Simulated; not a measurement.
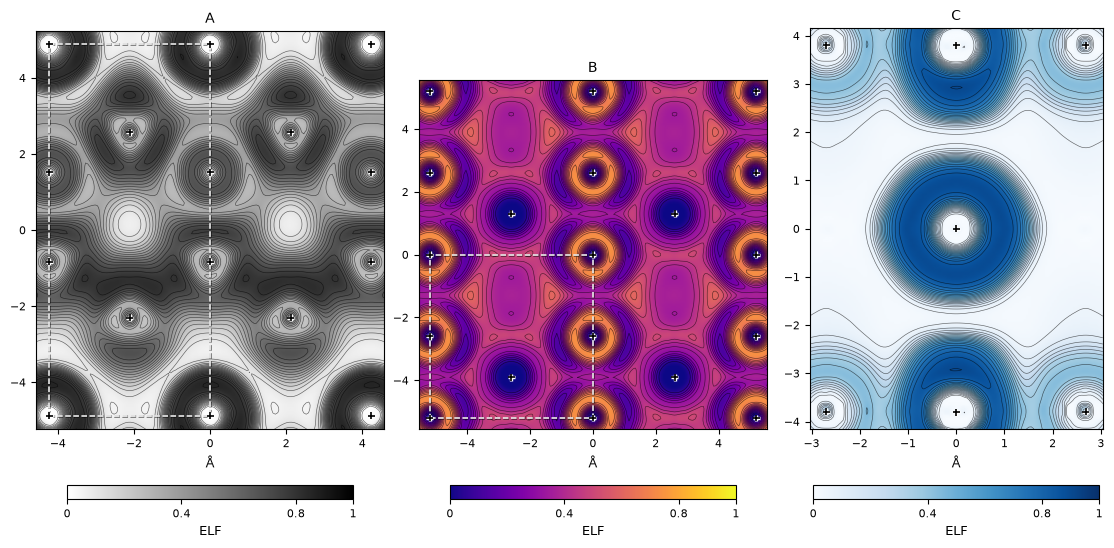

The ELF of 3 systems, each on a plane through atoms (crosses mark nuclei in the plane).

Level of theory: DFT LDA, scalar-relativistic, plane waves, PAW.

System 1: Ta₃Sb, the (100) plane of the conventional cell. Space group Pm-3n.

```yaml
crystal:
  lattice:
    - [5.20059, 0.00000, 0.00000]
    - [0.00000, 5.20059, 0.00000]
    - [0.00000, 0.00000, 5.20059]
  atoms:
    - { symbol: Ta, position: [0.25000, 0.00000, 0.50000] }
    - { symbol: Ta, position: [0.50000, 0.75000, 0.00000] }
    - { symbol: Ta, position: [0.75000, 0.00000, 0.50000] }
    - { symbol: Ta, position: [0.50000, 0.25000, 0.00000] }
    - { symbol: Ta, position: [0.00000, 0.50000, 0.75000] }
    - { symbol: Ta, position: [0.00000, 0.50000, 0.25000] }
    - { symbol: Sb, position: [0.00000, 0.00000, 0.00000] }
    - { symbol: Sb, position: [0.50000, 0.50000, 0.50000] }
```

System 2: LaSi₃Ir, the (010) plane of the conventional cell. Space group I4mm; computed without spin polarisation.

```
CELL_PARAMETERS angstrom
4.23178 0.00000 0.00000
0.00000 4.23178 0.00000
0.00000 0.00000 9.75675
ATOMIC_POSITIONS crystal
La 0.00000 0.00000 0.99864
La 0.50000 0.50000 0.49864
Si 0.00000 0.50000 0.26227
Si 0.50000 0.00000 0.76227
Si 0.50000 0.00000 0.26227
Si 0.00000 0.50000 0.76227
Si 0.00000 0.00000 0.41261
Si 0.50000 0.50000 0.91261
Ir 0.00000 0.00000 0.65372
Ir 0.50000 0.50000 0.15372
```

System 3: CsGeBr₃, the (11̄0) plane of the conventional cell. Space group Pm-3m; a cell that goes back to a database of computed crystals (as listed there, or changed since), not necessarily the ambient phase.

```
Cs Ge Br
1.0
     3.80432   -2.19642   -3.10600
     0.00000    4.39285   -3.10600
     3.80432    2.19642    3.10600
Cs Ge Br
1 1 3
Direct
  0.00000 0.00000 0.00000
  0.50039 0.50039 0.49961
  0.49993 0.49993 0.00022
  0.49993 0.99978 0.50007
  0.99978 0.49993 0.50007
```

**Which map belongs to which system?**

Panel A is system 2, LaSi₃Ir: the plane holds La, Si and Ir. Si–Ir (2.35 Å): the ELF peaks at about 0.75 in the valence shell of Si, 0.8 Å from its nucleus, and is about 0.45 at the midpoint. Panel B is system 1, Ta₃Sb: the plane holds Ta and Sb. Ta–Ta (2.60 Å): the ELF is about 0.35 at the midpoint. Panel C is system 3, CsGeBr₃: the plane holds Cs, Ge and Br. Ge–Br (2.69 Å): the ELF is about 0.45 at the midpoint.

Wall time of the runs: LDA cell relaxation (5 atoms), 85 s on 2 threads of Intel Xeon 6975P-C (Granite Rapids); LDA single point (2 runs, 5 to 8 atoms), 1.8 to 3.8 min each on 2 to 4 threads of Intel Xeon at 2.5 GHz (Skylake/Cascade Lake). Launch command of the longest: `dft run input.yaml --threads 2 --pin off --max-ram 5120MiB --backend cpu --events-out ev --progress --plain --runs-dir out`. This isn't a like-for-like benchmark. The hosts were shared, and the program was a development build.
